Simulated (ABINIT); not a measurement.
# Li2O (Fm-3m) in ABINIT: convergence with pawecutdg

Aim: find how far pawecutdg must go before the results for Li2O settle, at PBE. This setting moves, with any that are tied to it; all else stays.

All numbers are computed with ABINIT 10.8.3 (patched build); they aren't measurements. Logs are shortened: lines on timing, memory, paths and dates and some standing lists are left out, and cuts for length are marked. The log counts tension as positive stress, the text compression.

### Step 1. Starting point

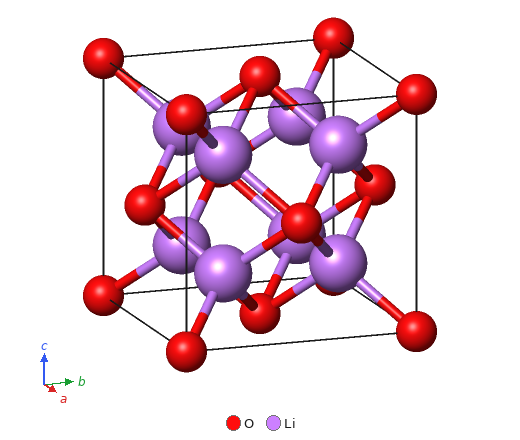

The structure, seen slightly off an axis (oxygen red, lithium purple).

The cell comes from a database or a generator and needn't be the stable form of this composition.

### Step 2. With pawecutdg 23 Ha

Input file run.abi:

```
# Pseudopotentials
pp_dirpath "./"
pseudos "O.GGA_PBE-JTH.xml, Li.GGA_PBE-JTH.xml"

# Structure
acell 6.2184632232 6.2184632232 6.2184632232
rprim
     0.0000000000     0.7071067812     0.7071067812
     0.7071067812     0.0000000000     0.7071067812
     0.7071067812     0.7071067812     0.0000000000
ntypat 2
znucl 8 3
natom 3
typat 1 2 2
xred
     0.0000000000     0.0000000000     0.0000000000
     0.2500000000     0.2500000000     0.2500000000
     0.7500000000     0.7500000000     0.7500000000

# Plane-wave basis
ecut 23.0
pawecutdg 23.0
pawxcdev 0

# k points
kptopt 1
ngkpt 10 10 10
nshiftk 1
shiftk 0.0 0.0 0.0

# Exchange and correlation
ixc 11

# Bands and occupations
nband 10
occopt 4
tsmear 0.05 eV

# SCF cycle
nstep 100
tolvrs 1.0e-9

# Output
iomode 3
prtwf 0
prtden 0
prteig 0
prtebands 0
```

Potentials or basis: JTH PAW PBE v2.0.

Command:

```console
abinit run.abi > log 2>&1
```

It took 17 s on 1 thread of Arm Neoverse V1, shared host; peak memory 0.09 GiB.

Results (log left out):

```yaml
Free_energy: -852.1983 eV
Pressure: -1.6 GPa
Band_gap_on_the_k_mesh: 4.93 eV, indirect (least direct gap 5.08 eV)
Valence_electrons_inside_the_program's_atomic_spheres: O 4.53; Li 2.13
```

### Step 3. With pawecutdg 27.6

Changes to run.abi since step 2:

```diff
@@ -21,3 +21,3 @@
 ecut 23.0
-pawecutdg 23.0
+pawecutdg 27.6
 pawxcdev 0
```

Potentials or basis: JTH PAW PBE v2.0.

Command:

```console
abinit run.abi > log 2>&1
```

Run time: 17 s. Hardware: 1 thread of Arm Neoverse V1, shared host; peak memory 0.09 GiB.

It converged, with:

```
Free energy                                           : -852.1982 eV
Pressure                                              : -1.7 GPa
Band gap on the k mesh                                : 4.93 eV, indirect (least direct gap 5.08 eV)
Valence electrons inside the program's atomic spheres : O 4.53; Li 2.13
```

### Step 4. With pawecutdg 34.5

Changes to run.abi since step 3:

```diff
@@ -21,3 +21,3 @@
 ecut 23.0
-pawecutdg 27.6
+pawecutdg 34.5
 pawxcdev 0
```

Command:

```console
abinit run.abi > log 2>&1
```

It took 17 s on 1 thread of Arm Neoverse V1, shared host; peak memory 0.09 GiB.

The run converged. Its results:

```yaml
Free_energy: -852.1977 eV
Pressure: -1.7 GPa
Band_gap_on_the_k_mesh: 4.93 eV, indirect (least direct gap 5.08 eV)
Valence_electrons_inside_the_program's_atomic_spheres: O 4.58; Li 2.13
```

### Step 5. With pawecutdg 41.4

Changes to run.abi since step 4:

```diff
@@ -21,3 +21,3 @@
 ecut 23.0
-pawecutdg 34.5
+pawecutdg 41.4
 pawxcdev 0
```

Command:

```console
abinit run.abi > log 2>&1
```

It took 17 s on 1 thread of Arm Neoverse V1, shared host; peak memory 0.1 GiB.

It converged, with:

```yaml
Free_energy: -852.1978 eV
Pressure: -1.7 GPa
Band_gap_on_the_k_mesh: 4.93 eV, indirect (least direct gap 5.08 eV)
Valence_electrons_inside_the_program's_atomic_spheres: O 4.53; Li 2.13
```

### Step 6. With pawecutdg 50.6

Changes to run.abi since step 5:

```diff
@@ -21,3 +21,3 @@
 ecut 23.0
-pawecutdg 41.4
+pawecutdg 50.6
 pawxcdev 0
```

Potentials or basis: JTH PAW PBE v2.0.

Command:

```console
abinit run.abi > log 2>&1
```

Run time: 17 s. Hardware: 1 thread of Arm Neoverse V1, shared host; peak memory 0.1 GiB.

The run converged. Its results:

```yaml
Free_energy: -852.1978 eV
Pressure: -1.7 GPa
Band_gap_on_the_k_mesh: 4.93 eV, indirect (least direct gap 5.08 eV)
Valence_electrons_inside_the_program's_atomic_spheres: O 4.53; Li 2.13
```

### Step 7. With pawecutdg 62.1

Changes to run.abi since step 6:

```diff
@@ -21,3 +21,3 @@
 ecut 23.0
-pawecutdg 50.6
+pawecutdg 62.1
 pawxcdev 0
```

Command:

```console
abinit run.abi > log 2>&1
```

Wall time 17 s (1 thread of Arm Neoverse V1, shared host); peak memory 0.1 GiB.

The run converged. Its results:

```
Free energy                                           : -852.1978 eV
Pressure                                              : -1.7 GPa
Band gap on the k mesh                                : 4.93 eV, indirect (least direct gap 5.08 eV)
Valence electrons inside the program's atomic spheres : O 4.57; Li 2.13
```

### Step 8. With pawecutdg 75.9

Changes to run.abi since step 7:

```diff
@@ -21,3 +21,3 @@
 ecut 23.0
-pawecutdg 62.1
+pawecutdg 75.9
 pawxcdev 0
```

Potentials or basis: JTH PAW PBE v2.0.

Command:

```console
abinit run.abi > log 2>&1
```

run.abo:

```text
.Version 10.8.3 of ABINIT
 Symmetries : space group Fm -3 m (#225); Bravais cF (face-center cubic)
================================================================================
 Values of the parameters that define the memory need of the present run
     intxc =       0    ionmov =       0      iscf =      17    lmnmax =       9
     lnmax =       5     mgfft =      30  mpssoang =       2    mqgrid =    3001
     natom =       3  nloc_mem =       2    nspden =       1   nspinor =       1
    nsppol =       1      nsym =      48    n1xccc =       1    ntypat =       2
    occopt =       4   xclevel =       2
       mpw =         914          nfft =       27000          nkpt =          47
 PAW method is used; the additional fine FFT grid is defined by:
   mgfftf=        50    nfftf =    125000
================================================================================
================================================================================

--------------------------------------------------------------------------------
------------- Echo of variables that govern the present computation ------------
--------------------------------------------------------------------------------
 -outvars: echo values of preprocessed input variables --------
            acell      6.2184632232E+00  6.2184632232E+00  6.2184632232E+00 Bohr
              amu      1.59994000E+01  6.94100000E+00
             ecut      2.30000000E+01 Hartree
              ixc          11
         kptrlatt       10    0    0      0   10    0      0    0   10
          kptrlen      6.21846322E+01
            natom           3
            nband          10
            ngfft          30      30      30
          ngfftdg          50      50      50
             nkpt          47
            nstep         100
             nsym          48
           ntypat           2
           occopt           4
        pawecutdg      7.59000000E+01 Hartree
         pawxcdev           0
           prtden           0
[... 200 lines left out ...]
PAW spherical_terms : -7.11233270853513E+00
internal            : -3.13176992112049E+01
'-kT*entropy'       :  1.00827350354892E-05
total_energy        : -3.13176891284698E+01
total_energy_eV     : -8.52197735206353E+02
...

--- !EnergyTermsDC
iteration_state     : {dtset: 1, }
comment             : '"Double-counting" decomposition of free energy'
band_energy         : -7.59297562353687E+00
Ewald energy        : -1.84744399458297E+01
psp_core            :  1.13188205378110E+00
xc_dc               : -5.82436751572415E+00
PAW spherical_terms : -5.57800817940042E-01
internal            : -3.13177018492497E+01
'-kT*entropy'       :  1.00827350354892E-05
total_energy_dc     : -3.13176917665146E+01
total_energy_dc_eV  : -8.52197806991209E+02
...

--- !EnergyTermsWithPAWCore
iteration_state     : {dtset: 1, }
comment             : 'Components of total free energy, including PAW core contributions'
Total energy        : -9.04297939765505E+01
Total energy DC     : -9.04297966145953E+01
Total energy (eV)   : -2.46072005204040E+03
Total energy DC (eV): -2.46072012382526E+03
...

 Cartesian components of stress tensor (hartree/bohr^3)
  sigma(1 1)=  5.69677092E-05  sigma(3 2)=  0.00000000E+00
  sigma(2 2)=  5.69677092E-05  sigma(3 1)=  0.00000000E+00
  sigma(3 3)=  5.69677092E-05  sigma(2 1)=  0.00000000E+00

-Cartesian components of stress tensor (GPa)         [Pressure= -1.6760E+00 GPa]
- sigma(1 1)=  1.67604787E+00  sigma(3 2)=  0.00000000E+00
- sigma(2 2)=  1.67604787E+00  sigma(3 1)=  0.00000000E+00
- sigma(3 3)=  1.67604787E+00  sigma(2 1)=  0.00000000E+00

== END DATASET(S) ==============================================================
================================================================================

 -outvars: echo values of variables after computation  --------
            acell      6.2184632232E+00  6.2184632232E+00  6.2184632232E+00 Bohr
           etotal     -3.1317691767E+01
            fcart     -1.2956962697E-31  1.8438754607E-31 -1.8438754607E-31
                      -1.1461928539E-31 -9.9668943821E-31  7.4253363147E-31
                       2.4418891236E-31  8.1230189215E-31 -5.5814608540E-31
            rprim      0.0000000000E+00  7.0710678120E-01  7.0710678120E-01
                       7.0710678120E-01  0.0000000000E+00  7.0710678120E-01
                       7.0710678120E-01  7.0710678120E-01  0.0000000000E+00
           strten      5.6967709160E-05  5.6967709160E-05  5.6967709160E-05
                       0.0000000000E+00  0.0000000000E+00  0.0000000000E+00
           xangst      0.0000000000E+00  0.0000000000E+00  0.0000000000E+00
                       1.1634271902E+00  1.1634271902E+00  1.1634271902E+00
                       3.4902815706E+00  3.4902815706E+00  3.4902815706E+00
             xred      0.0000000000E+00  0.0000000000E+00  0.0000000000E+00
                       2.5000000000E-01  2.5000000000E-01  2.5000000000E-01
                       7.5000000000E-01  7.5000000000E-01  7.5000000000E-01
 Calculation completed.
```

Wall time 18 s (1 thread of Arm Neoverse V1, shared host); peak memory 0.11 GiB.

What came out:

```yaml
Free_energy: -852.1978 eV
Pressure: -1.7 GPa
Band_gap_on_the_k_mesh: 4.93 eV, indirect (least direct gap 5.08 eV)
Valence_electrons_inside_the_program's_atomic_spheres: O 4.54; Li 2.13
```

### Step 9. Summary

| pawecutdg | energy less the tightest run (meV/atom) | SCF cycles | CPU time (s) | peak memory (GiB) |
| --- | --- | --- | --- | --- |
| 23 Ha | -0.18 | 11 | 17 | 0.09 |
| 27.6 | -0.14 | 11 | 17 | 0.09 |
| 34.5 | 0.04 | 11 | 17 | 0.09 |
| 41.4 | 0.01 | 11 | 17 | 0.1 |
| 50.6 | 0.01 | 11 | 17 | 0.1 |
| 62.1 | -0.01 | 11 | 17 | 0.1 |
| 75.9 | 0.00 | 11 | 18 | 0.11 |

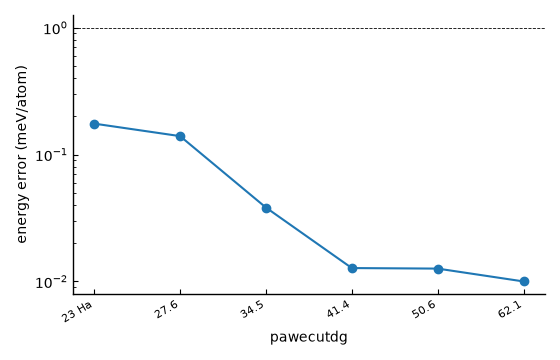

Size of the energy error against the tightest run, which is left out; errors under 0.01 meV/atom are drawn at 0.01, and the dashed line marks 1 meV/atom.

Against the tightest run, the energy stays within 1 meV/atom from 23 Ha on. The tightest run that finished is the yardstick and may itself not be fully converged.
